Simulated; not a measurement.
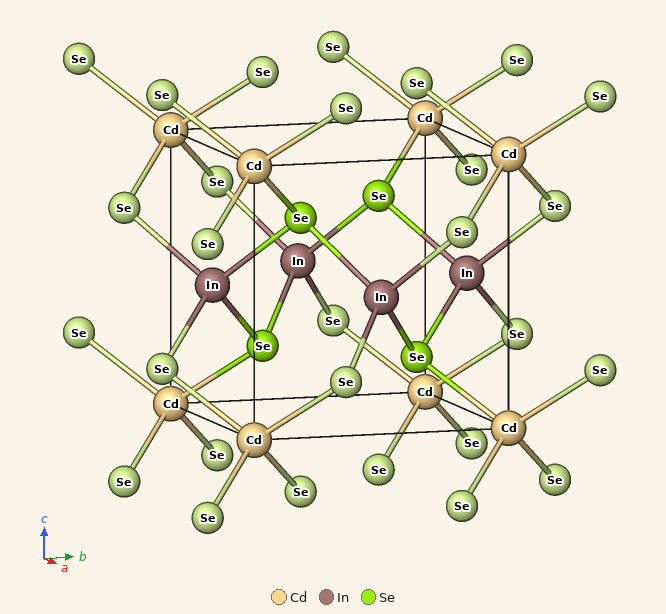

Ball-and-stick drawing of the structure, looking slightly off an axis. Thin lines show the conventional unit cell, with boundary atoms drawn in all their periodic places. Neighbours across the faces are drawn wherever a bond reaches them, in fainter colours.

CdIn₂Se₄, space group P-42m (No. 111), a = 5.835 Å, b = 5.835 Å, c = 6.030 Å, α = 90.00°, β = 90.00°, γ = 90.00°. Source of the structure: a structure listed in the Materials Project. Earlier steps of the study, as a rule a relaxation of our own, may have changed the cell and positions, so they can lie some per cent off the listed ones. It was run through an electronic-structure code as a DFT input.

This one geometry was computed with an electronic-structure code (DFT, plane waves, PAW) at five levels of theory: r2SCAN, PBE0, HSE06, PBE and PBE with spin-orbit coupling. It was relaxed beforehand with r2SCAN.

> Which level gives the highest pressure at this volume, and what does that say about its equilibrium volume?

Highest: PBE (1.7 GPa) and PBE with spin-orbit coupling (1.7 GPa), which points to the largest equilibrium volume. Lowest, with the smallest volume: r2SCAN (0.0 GPa), PBE0 (-0.1 GPa) and HSE06 (0.0 GPa). Levels within 0.5 GPa of each other can't be told apart.

> How does the band gap change with the level of theory?

PBE with spin-orbit coupling: a gap of 0.83 eV, direct; PBE: a gap of 0.94 eV, indirect, though the smallest direct gap is only 4 meV larger; r2SCAN: a gap of 1.35 eV, indirect, though the smallest direct gap is only 2 meV larger; HSE06: a gap of 1.78 eV, direct; PBE0: a gap of 2.39 eV, direct.

> Collect the results in a table.

| level | cutoff (eV) | k-mesh of the run's cell | gap (eV) | pressure (GPa) |
| --- | --- | --- | --- | --- |
| r2SCAN | 500 | 4×4×4 | 1.35 | 0.0 |
| PBE0 | 420 | 4×4×4 | 2.39 | -0.1 |
| HSE06 | 420 | 4×4×4 | 1.78 | 0.0 |
| PBE | 420 | 4×4×4 | 0.94 | 1.7 |
| PBE with spin-orbit coupling | 420 | 4×4×4 | 0.83 | 1.7 |

Gaps are taken on the k-mesh, the band path or extra points of each run.

Time and hardware: 5 timed runs behind this (inputs of 7 atoms) took 16 s to 5.4 min of wall time each (median 84 s), on 4 threads of Arm Neoverse V1. Among them: r2SCAN single point, 16 s; PBE band structure, 22 s; PBE0 single point, 5.4 min; HSE06 single point, 5.4 min. Launch command: `dft run input.yaml --threads 4 --pin off --max-ram 5529MiB --backend cpu --events-out ev --progress --plain --runs-dir out`. The times give a sense of scale, and aren't a controlled comparison. The hosts were shared with other jobs. The program was a development build.
